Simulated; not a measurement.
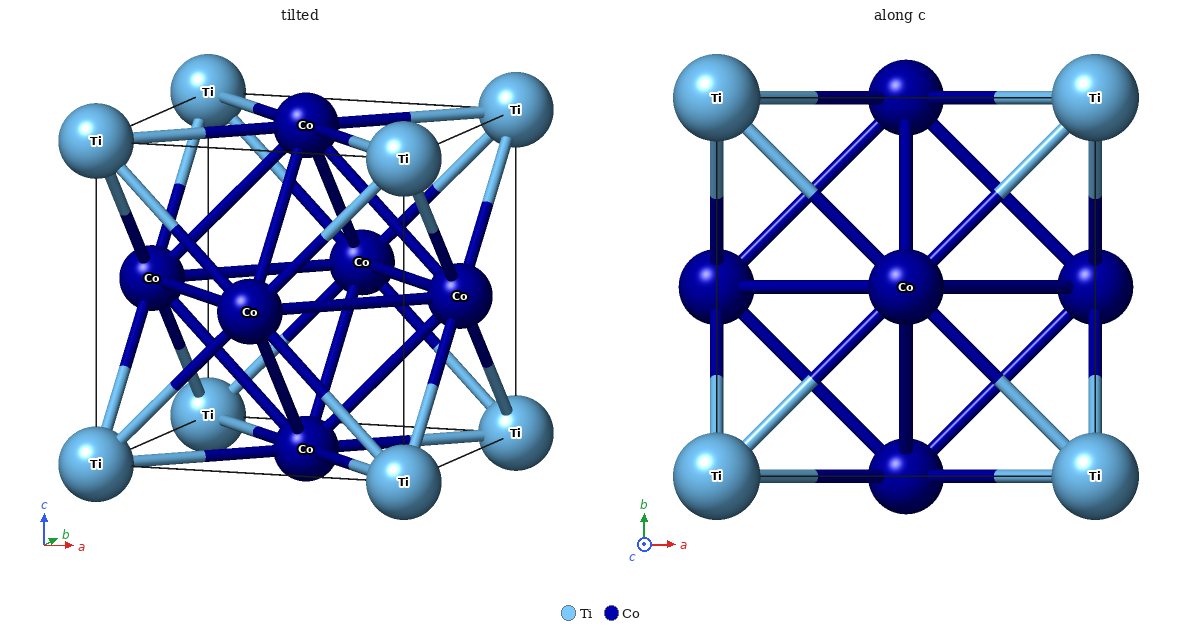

Ball-and-stick model, viewed slightly off an axis and along the c axis. The frame is the conventional unit cell; atoms at its boundary are shown with their periodic copies. Cell: a = 3.60 Å, b = 3.60 Å, c = 3.60 Å, α = 90.00°, β = 90.00°, γ = 90.00°.

The cell started as a structure as deposited in the Crystallography Open Database. Earlier steps of the study may have refined or changed the cell and positions. The program was used for an electronic-structure calculation on it.

In words:

The formula is TiCo3. It is primitive cubic, space group Pm-3m (No. 221). Among the common structure types it is Cu₃Au (L1₂) type. Content of the cell: 1 Ti, 3 Co (Z = 1). The coordination shell of Ti holds twelve Co in a cuboctahedral arrangement at about 2.5 Å. The coordination shell of Co holds eight Co and four Ti in a cuboctahedral arrangement (about 2.5 Å to Co, 2.5 Å to Ti). The bonds build a three-dimensional framework.

Computational set-up: unnamed code, DFT PBE, scalar-relativistic, plane waves, PAW, an energy cutoff of 420 eV, a 12×12×12 mesh of k-points, Gaussian smearing of 0.1 eV, collinear spins.

Which atoms carry magnetic moments in this run, and how do they order?

The state reached is ferrimagnetic. Sizes: Ti 0.4 μB and Co 1.1 μB; net moment 2.7 μB in the run's cell of 4 atoms.

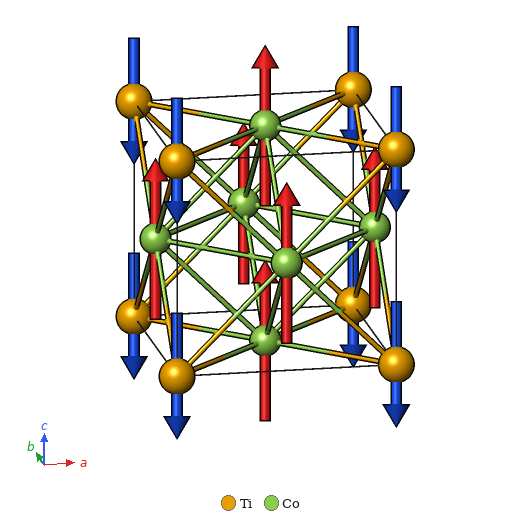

Site moments above 0.25 μB as arrows, small induced ones on non-metal atoms left out (red along the largest or up, blue against, purple across). The run's cell of 4 atoms is drawn.

Does it come out as a metal, or with a gap?

No gap: in this calculation bands cross the Fermi level.

List the Bader charges.

Ti +1.28 e; Co -0.43 e.

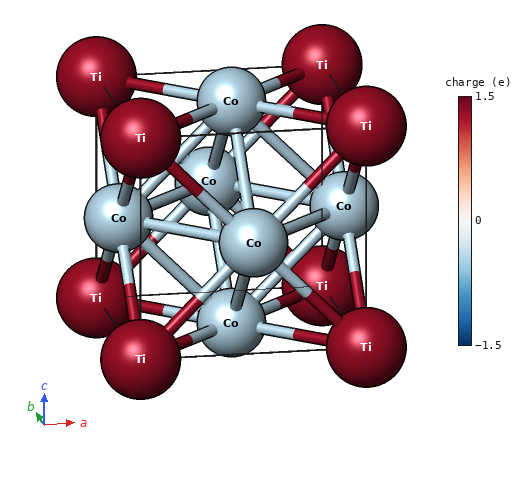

The atoms coloured by those charges. The run's cell of 4 atoms is drawn.

Does this geometry sit at a stationary point of the energy?

Yes. All forces vanish to within 0.01 eV/Å. The pressure is 0.0 GPa, close to zero.

A run of the calculation behind this (4 atoms in its input, 2 SCF iterations) took 97 s on one thread of AMD EPYC 7R43 (Zen 3). The command was `dft run input.yaml --threads 1 --pin off --max-ram 2560MiB --backend cpu --events-out ev --progress --plain --runs-dir out`. The host was shared, and the program was a development build.
